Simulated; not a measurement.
## Geometry relaxation of Sc8H (part 2 of 2)

The same run, continued: Sc8H (9 atoms in the cell); DFT PBE, scalar-relativistic, plane waves, PAW, no spin polarisation; cutoff 420 eV, 4×4×4 k-mesh, Gaussian smearing of 0.1 eV. The structure derives from a Materials Project entry. It belongs to a series of runs on one base structure; here: 1 H put on empty site 2 of 8 host cells, relaxed.

Geometry of the input (Å; fractional positions):
```
6.5312  0.1138  0.0260
3.1650  5.7142  0.0366
3.2142  1.9219  5.3548
Sc 0.0000  0.0000  0.0000
Sc 0.0000  0.0000  0.5000
Sc -0.0000  0.5000  0.0000
Sc 0.0000  0.5000  0.5000
Sc 0.5000  0.0000  0.0000
Sc 0.5000  -0.0000  0.5000
Sc 0.5000  0.5000  0.0000
Sc 0.5000  0.5000  0.5000
H  0.1250  0.1250  0.1250
```

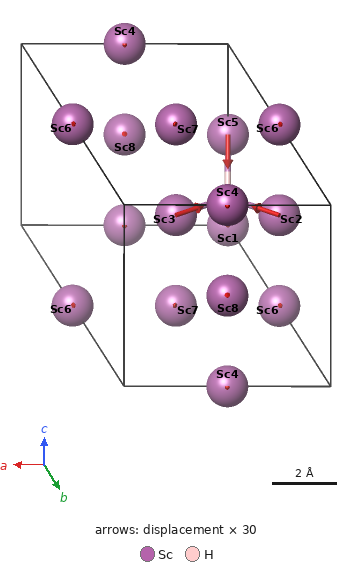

Figure 1. The starting structure with the displacements (without the part carried along by the change of the cell) as red arrows, magnified 30 times (ball-and-stick view of the reduced cell, seen at an oblique angle). The largest moves relative to the cell, 0.037 Å, are those of Sc1, Sc2, Sc3 and Sc5. H stays in place. Cell: a = b = c 6.532 → 6.575 Å (+0.7 %). Volume +2.0 %. Among the contacts that change: Sc1–H9 2.000 → 1.976 Å. The space group, which depends on the tolerance, stays F-43m (No. 216). Over 2 geometry steps the energy falls by 4.7 meV per atom. Largest force component: 0.39 eV/Å at the start, 0.023 eV/Å at the end. Pressure: 1.07 GPa at the start and 0.14 GPa at the end. The line search rejected the trial step at point 1 (counted from 0) and went back. A last SCF at the same geometry on a re-selected plane-wave basis shifts the energy by −0.1 meV per atom. (Atoms are counted from 1 in the order of the input.)

```
basis re-selected at this cell: Δ(F+E_penalty+E_count) = -8.340e-4 eV, ΔP = +0.000 GPa vs the last step (what re-selecting the basis moved, of the pressure what is left beyond the Pulay correction that the steps carried, after the strain that the cell walked since its last selection, with what the two solves' SCF thresholds leave and, on support functions, any second-order correction that the steps lacked; it is no measure of the basis error at this ecutwfc). This SCF's stress stands 1.49e-1 GPa from its target on what of the cell is left free (relax.cell.stress_tol is 2.40e-1 GPa) and its largest allowed force component is 2.34e-2 eV/Å (relax.f_tol is 3.25e-2 eV/Å): within both
SCF converged after 4 iterations
Free energy (F): -17102.887840 eV
Harris-Foulkes:  -17102.887840 eV  (|F-HF|=1.69e-9)
Internal energy: -17102.801719 eV  (E = F + TS)
E sigma→0 (E₀):  -17102.844779 eV
Entropy (-TS):   -0.086120 eV (-9.569 meV/atom)
Fermi energy:    9.165646 eV
--- Per-component energies (eV) ---
  E_band       = -1364.427373
  E_kinetic    = 2097.493028
  E_local      = -6810.093005  (includes V_loc(G=0)·N_el)
  E_nonlocal   = 666.067955
  E_hartree    = 2326.544268
  E_xc         = -841.982361
  E_vxc        = -1042.601816  (∫ρ·V_xc dr)
  E_paw        = -7644.008810  (= ΣΔE_a)
  E_vpaw       = -928.380961  (= ΣTr[D̂ρ^β])
  E_aug_tail   = -0.001224  (compensation charges beyond the density's cutoff)
  E_ewald      = -6896.821569
  E_smearing   = -0.086120  (= −TS)
  E_closure    = -0.000000  (closes the sum)
  Σ components = -17102.887840   (vs F -17102.887840, Δ=0.00e0)
--- Forces (eV/Å), atoms counted from 1 ---
  atom   1  Sc    -0.01201016    -0.00720967    -0.00500913
  atom   2  Sc    -0.00008960    -0.00008481     0.01504404
  atom   3  Sc    -0.00022531     0.01420788    -0.00498387
  atom   4  Sc    -0.01935574     0.01057063     0.00780860
  atom   5  Sc     0.01242134    -0.00684575    -0.00501634
  atom   6  Sc     0.00026946    -0.02207170     0.00774915
  atom   7  Sc     0.00015434     0.00013736    -0.02339362
  atom   8  Sc     0.01891771     0.01135195     0.00783003
  atom   9  H     -0.00008071    -0.00005457    -0.00002715
  max |Σ_I F_I| component: 1.72e-6 eV/Å
--- Stress (GPa, compression-positive) ---
        0.142502       0.003166      -0.005392
        0.003166       0.139047      -0.003476
       -0.005392      -0.003476       0.141140
  P = ⅓ Tr σ = 0.1409 GPa (1.409 kbar)
--- Band table (eV; the first three rows and the last of 36) ---
  k-point 0: bands = ["-40.3357", "-40.2814", "-40.2799", "-40.2799", "-40.2799", "-40.2622", "-40.2622", "-40.2621", "-19.1839", "-19.1264", "-19.1232", "-19.1232", "-19.1232", "-19.0956", "-19.0956", "-18.9017", "-18.9017", "-18.9014", "-18.8810", "-18.8810", "-18.8807", "-18.8205", "-18.8205", "-18.8204", "-18.7997", "-18.7995", "-18.7984", "-18.7982", "-18.7982", "-18.7569", "-18.7569", "-18.7569", "2.8510", "5.0312", "7.4151", "7.4151", "7.4151", "7.6448", "7.6449", "7.6454", "8.0301", "8.5642", "8.5647", "8.9978", "9.3335", "9.3336", "9.3337", "10.4288", "10.5026", "10.5028", "10.5048", "10.5838", "10.5865", "10.6192"]
  k-point 1: bands = ["-40.3277", "-40.2887", "-40.2781", "-40.2773", "-40.2773", "-40.2648", "-40.2648", "-40.2647", "-19.1555", "-19.1021", "-19.0998", "-19.0998", "-19.0750", "-19.0713", "-19.0713", "-18.9198", "-18.9069", "-18.9068", "-18.8805", "-18.8805", "-18.8689", "-18.8535", "-18.8368", "-18.8367", "-18.8238", "-18.8237", "-18.8118", "-18.8105", "-18.7960", "-18.7958", "-18.7639", "-18.7639", "3.0369", "5.1688", "6.9247", "7.6272", "7.6273", "7.7525", "7.7688", "7.7692", "8.1614", "8.7083", "8.7088", "8.9642", "9.1250", "9.1253", "9.3867", "9.9776", "10.3099", "10.3573", "10.3587", "10.4246", "10.4507", "10.4531"]
  k-point 2: bands = ["-40.3101", "-40.3064", "-40.2733", "-40.2718", "-40.2718", "-40.2704", "-40.2704", "-40.2697", "-19.1210", "-19.0742", "-19.0596", "-19.0595", "-19.0544", "-19.0544", "-18.9662", "-18.9419", "-18.9183", "-18.9015", "-18.9014", "-18.9009", "-18.8977", "-18.8977", "-18.8564", "-18.8563", "-18.8503", "-18.8502", "-18.8406", "-18.8389", "-18.7819", "-18.7818", "-18.7797", "-18.7796", "3.2509", "5.4405", "6.2512", "7.8885", "7.8890", "7.9305", "7.9599", "7.9605", "8.3299", "8.8705", "8.8710", "8.8791", "8.9006", "8.9012", "9.5958", "9.8443", "9.9099", "9.9567", "9.9692", "9.9707", "10.0271", "10.0285"]
  k-point 35: bands = ["-40.3101", "-40.3064", "-40.2733", "-40.2718", "-40.2718", "-40.2704", "-40.2704", "-40.2697", "-19.1210", "-19.0743", "-19.0596", "-19.0595", "-19.0544", "-19.0544", "-18.9662", "-18.9419", "-18.9183", "-18.9015", "-18.9014", "-18.9009", "-18.8977", "-18.8976", "-18.8564", "-18.8563", "-18.8503", "-18.8502", "-18.8406", "-18.8389", "-18.7819", "-18.7818", "-18.7797", "-18.7796", "3.2509", "5.4405", "6.2512", "7.8885", "7.8890", "7.9305", "7.9599", "7.9606", "8.3299", "8.8705", "8.8709", "8.8791", "8.9006", "8.9011", "9.5958", "9.8442", "9.9098", "9.9567", "9.9692", "9.9707", "10.0270", "10.0285"]
--- Relaxed structure (3 steps of the walk, 2 accepted, 1 SCFs on fresh bases) ---
  F+E_penalty+E_count = -17102.88783968 eV   max|allowed force component| = 2.339e-2 eV/Å   (the final SCF, on the basis selected at the relaxed cell)
  cell:  # Å, volume = 201.0143 Å³
    - [6.573845302546287, 0.11502138729937675, 0.025331886989150766]
    - [3.1860939357302605, 5.751276398791785, 0.035973522635840555]
    - [3.234649399433895, 1.9341417759774981, 5.3890282165982075]
  atoms:
    - { symbol: Sc, position: [0.002289674894218824, 0.002290145480177784, 0.002302381404064054] }
    - { symbol: Sc, position: [0.00229021855903655, 0.0022899580737597014, 0.4931183122186898] }
    - { symbol: Sc, position: [0.002302447326696386, 0.4931183444395175, 0.0022899335775507738] }
    - { symbol: Sc, position: [-0.0007688346835395266, 0.5002447587583941, 0.5002616177306586] }
    - { symbol: Sc, position: [0.4931182820010561, 0.0023025435995832778, 0.002290283703284519] }
    - { symbol: Sc, position: [0.5002448078346059, -0.0007689856369037518, 0.5002621788752581] }
    - { symbol: Sc, position: [0.5002616093707566, 0.5002621242404677, -0.0007688728073516771] }
    - { symbol: Sc, position: [0.5002616309679024, 0.5002611249656801, 0.5002443175161222] }
    - { symbol: H, position: [0.12500016372926603, 0.12499998607932364, 0.12499984778172372] }
```

## Trajectory as extended XYZ (Å, eV, eV/Å), 4 frames, from step=1 to step=4
```
9
Lattice="6.5312 0.1138 0.0260 3.1650 5.7142 0.0366 3.2142 1.9219 5.3548" Properties=species:S:1:pos:R:3:forces:R:3 step=1 energy=-17102.84490 pressure_GPa=1.07
Sc    0.0000    0.0000    0.0000    0.3189   0.1914   0.1337
Sc    1.6071    0.9610    2.6774    0.0014   0.0016  -0.3949
Sc    1.5825    2.8571    0.0183    0.0061  -0.3728   0.1301
Sc    3.1896    3.8181    2.6957   -0.0499   0.0270   0.0202
Sc    3.2656    0.0569    0.0130   -0.3261   0.1799   0.1312
Sc    4.8727    1.0179    2.6904    0.0005  -0.0567   0.0201
Sc    4.8481    2.9140    0.0313    0.0006   0.0005  -0.0602
Sc    6.4552    3.8750    2.7087    0.0487   0.0292   0.0199
H     1.6138    0.9687    0.6772   -0.0002  -0.0002  -0.0001
9
Lattice="6.6486 0.1166 0.0252 3.2225 5.8165 0.0359 3.2711 1.9559 5.4499" Properties=species:S:1:pos:R:3:forces:R:3 step=2 energy=-17102.54246 pressure_GPa=-0.44 accepted=F
Sc    0.1245    0.0747    0.0522   -1.1666  -0.7003  -0.4886
Sc    1.6361    0.9786    2.5708   -0.0055  -0.0060   1.4451
Sc    1.6137    2.7627    0.0688   -0.0219   1.3642  -0.4764
Sc    3.2400    3.8899    2.7457    0.0282  -0.0151  -0.0115
Sc    3.1969    0.1286    0.0638    1.1937  -0.6581  -0.4802
Sc    4.9598    1.0285    2.7404   -0.0001   0.0320  -0.0114
Sc    4.9357    2.9667    0.0223   -0.0004  -0.0003   0.0340
Sc    6.5778    3.9485    2.7582   -0.0275  -0.0165  -0.0111
H     1.6428    0.9861    0.6889    0.0002   0.0002   0.0001
9
Lattice="6.5738 0.1150 0.0253 3.1861 5.7513 0.0360 3.2346 1.9341 5.3890" Properties=species:S:1:pos:R:3:forces:R:3 step=3 energy=-17102.88701 pressure_GPa=0.14
Sc    0.0298    0.0179    0.0125   -0.0121  -0.0073  -0.0050
Sc    1.6174    0.9672    2.6576   -0.0001  -0.0001   0.0152
Sc    1.5937    2.8408    0.0301   -0.0002   0.0143  -0.0050
Sc    3.2069    3.8445    2.7139   -0.0194   0.0106   0.0078
Sc    3.2564    0.0744    0.0249    0.0125  -0.0069  -0.0051
Sc    4.9043    1.0207    2.7086    0.0003  -0.0221   0.0077
Sc    4.8800    2.9332    0.0265    0.0002   0.0001  -0.0234
Sc    6.5006    3.9022    2.7265    0.0189   0.0114   0.0078
H     1.6243    0.9751    0.6813   -0.0001  -0.0001   0.0000
9
Lattice="6.5738 0.1150 0.0253 3.1861 5.7513 0.0360 3.2346 1.9341 5.3890" Properties=species:S:1:pos:R:3:forces:R:3 step=4 energy=-17102.88784 pressure_GPa=0.14
Sc    0.0298    0.0179    0.0125   -0.0120  -0.0072  -0.0050
Sc    1.6174    0.9672    2.6576   -0.0001  -0.0001   0.0150
Sc    1.5937    2.8408    0.0301   -0.0002   0.0142  -0.0050
Sc    3.2069    3.8445    2.7139   -0.0194   0.0106   0.0078
Sc    3.2564    0.0744    0.0249    0.0124  -0.0068  -0.0050
Sc    4.9043    1.0207    2.7086    0.0003  -0.0221   0.0077
Sc    4.8800    2.9332    0.0265    0.0002   0.0001  -0.0234
Sc    6.5006    3.9022    2.7265    0.0189   0.0114   0.0078
H     1.6243    0.9751    0.6813   -0.0001  -0.0001   0.0000
```

Run time: the PBE cell relaxation behind this (9 atoms in its input) took 87 s (wall time) on 2 threads of Arm Neoverse V1, with a peak memory of 0.62 GiB. Launch command: `dft run input.yaml --threads 2 --pin off --max-ram 5120MiB --backend cpu --events-out ev --progress --plain --runs-dir out`. The machine was shared, and the program was a development build.
